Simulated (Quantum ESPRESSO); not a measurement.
**La$_{2}$O$_{3}$: 7 runs along one coordinate**

System: La$_{2}$O$_{3}$ (P-3m1, 5 atoms in the cell).
Method: Kohn-Sham DFT of a periodic cell, PBEsol, GBRV 1.5 PBEsol, no spin polarisation (Quantum ESPRESSO 7.5).

The 7 runs differ only in the geometry, by an even scaling of the cell at fixed fractional positions. The structure derives from a Materials Project entry.

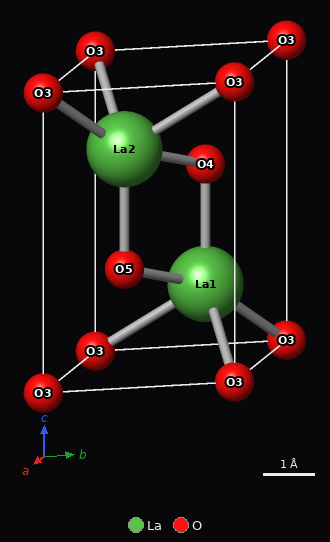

Figure 1. The structure of run 4 (ball-and-stick view of the cell of the calculation, seen slightly off an axis; atoms are numbered from 1 in the order of the input).

### Input of run 4
```
&CONTROL
  calculation = 'scf'
  prefix = 'pwscf'
  outdir = './tmp'
  pseudo_dir = './pseudo'
  tstress = .true.
  disk_io = 'nowf'
/
&SYSTEM
  ibrav = 0
  nat = 5
  ntyp = 2
  ecutwfc = 45
  ecutrho = 360
  nbnd = 28
  occupations = 'smearing'
  smearing = 'fd'
  degauss = 0.00367493
/
&ELECTRONS
  conv_thr = 1d-09
  electron_maxstep = 120
  mixing_beta = 0.5
/
ATOMIC_SPECIES
La   138.9055 la_pbesol_v1.uspp.F.UPF
O     15.9990 o_pbesol_v1.2.uspp.F.UPF
CELL_PARAMETERS angstrom
   3.9307778780    0.0000000000    0.0000000000
  -1.9653889390    3.4041534990    0.0000000000
   0.0000000000    0.0000000000    6.1119535200
ATOMIC_POSITIONS crystal
La     0.3333333333    0.6666666667    0.2462356800
La     0.6666666667    0.3333333333    0.7537643200
O      0.0000000000    0.0000000000    0.0000000000
O      0.3333333333    0.6666666667    0.6458906500
O      0.6666666667    0.3333333333    0.3541093500
K_POINTS automatic
8 8 5 0 0 0
```

Command:
```bash
OMP_NUM_THREADS=1 mpirun -n 2 pw.x -nk 2 -in pw.in > pw.out
```

Lattice vectors (Å) and fractional positions of run 4:
```
   3.930778    0.000000    0.000000
  -1.965389    3.404153    0.000000
   0.000000    0.000000    6.111954
La  0.333333  0.666667  0.246236
La  0.666667  0.333333  0.753764
O   0.000000  0.000000  0.000000
O   0.333333  0.666667  0.645891
O   0.666667  0.333333  0.354109
```

Run 5 differs from it as follows:
```diff
-   3.9307778780    0.0000000000    0.0000000000
-  -1.9653889390    3.4041534990    0.0000000000
-   0.0000000000    0.0000000000    6.1119535200
+   3.9568102782    0.0000000000    0.0000000000
+  -1.9784051391    3.4266982189    0.0000000000
+   0.0000000000    0.0000000000    6.1524312130
```

### Results, with one run withheld

| run | volume per atom (Å³) | free energy per atom, from the lowest run given (meV) | pressure (GPa) | gap on the mesh (eV) |
| --- | --- | --- | --- | --- |
| 1 | 15.375 | 13.21 | 6.52 | 3.85 |
| 2 | 15.703 | 3.30 | 3.10 | 3.86 |
| 3 | 16.030 | 0.00 | 0.04 | 3.86 |
| 4 | 16.357 | 2.62 | −2.70 | 3.85 |
| 5 | 16.684 | ? | ? | ? |
| 6 | 17.011 | 23.26 | −7.38 | 3.80 |
| 7 | 17.338 | 40.25 | −9.36 | 3.77 |

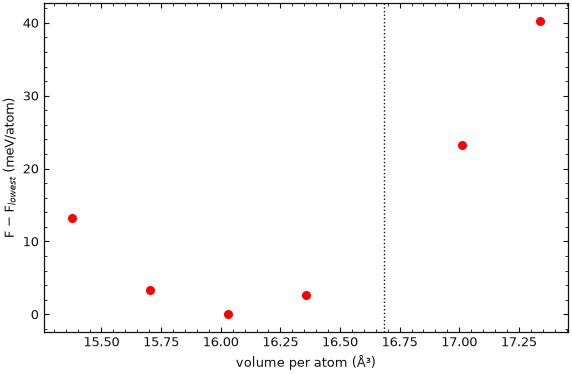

Figure 2. Free energy per atom of the runs given; the dotted line marks run 5.

Fit the runs given and predict run 5.

A cubic polynomial in V^(−2/3) (the Birch–Murnaghan form), fitted to the 6 runs given, misses them by under 0.01 meV per atom. With x = V^(−2/3) − 0.15569 Å⁻², it reads F = 1.4846 − 1954.8 x + 6.419e+05 x² + 5.3608e+05 x³ (meV per atom). At run 5 it gives 10.55 meV per atom, and the run itself gives 10.56. The slope of the fit gives a pressure −dF/dV of −5.10 GPa there, and the run prints −5.17 GPa. The two needn't agree exactly: the fit is approximate, and the printed stress carries an error of its own. The fit has its minimum at 16.043 Å³ per atom, where V d²F/dV² gives 141 GPa. Cell shape and fractional positions are held, so this is the stiffness under even scaling; the relaxed bulk modulus wasn't computed. The gap on the mesh lies between 3.77 eV (run 7) and 3.86 eV (run 3); run 5 has 3.83 eV. These are gaps of this functional on this mesh, which can miss the band edges; they aren't the measured gap.

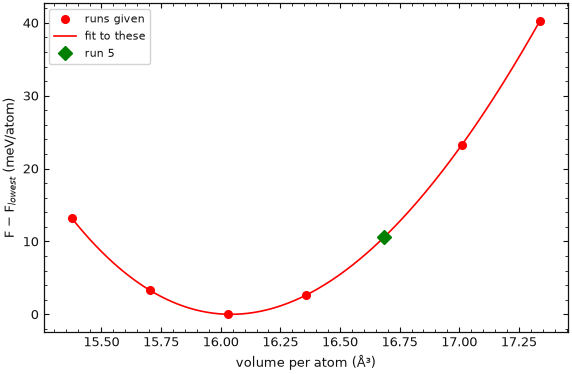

Figure 3. The fit and the withheld run.

### Some lines of the output (run 5)
```
[...]
     total energy              =    -301.88934206 Ry
     total energy              =    -301.89061089 Ry
     total energy              =    -301.89065376 Ry
     total energy              =    -301.89067674 Ry
     total energy              =    -301.89067037 Ry
     total energy              =    -301.89067296 Ry
     total energy              =    -301.89067449 Ry
     total energy              =    -301.89067439 Ry
     total energy              =    -301.89067445 Ry
     the Fermi energy is    11.1485 ev
!    total energy              =    -301.89067445 Ry
     The total energy is F=E-TS. E is the sum of the following terms:
     Computing stress (Cartesian axis) and pressure
          total   stress  (Ry/bohr**3)                   (kbar)     P=      -51.69
```

Notes on the run: negative rho.

Time and hardware: 7 timed runs behind this (PBEsol single point; inputs of 5 atoms) took 1.9 to 2.6 min of wall time each (median 2.1 min), on 2 MPI ranks of Intel Xeon Platinum 8259CL (Skylake/Cascade Lake). The hosts were shared with other jobs.
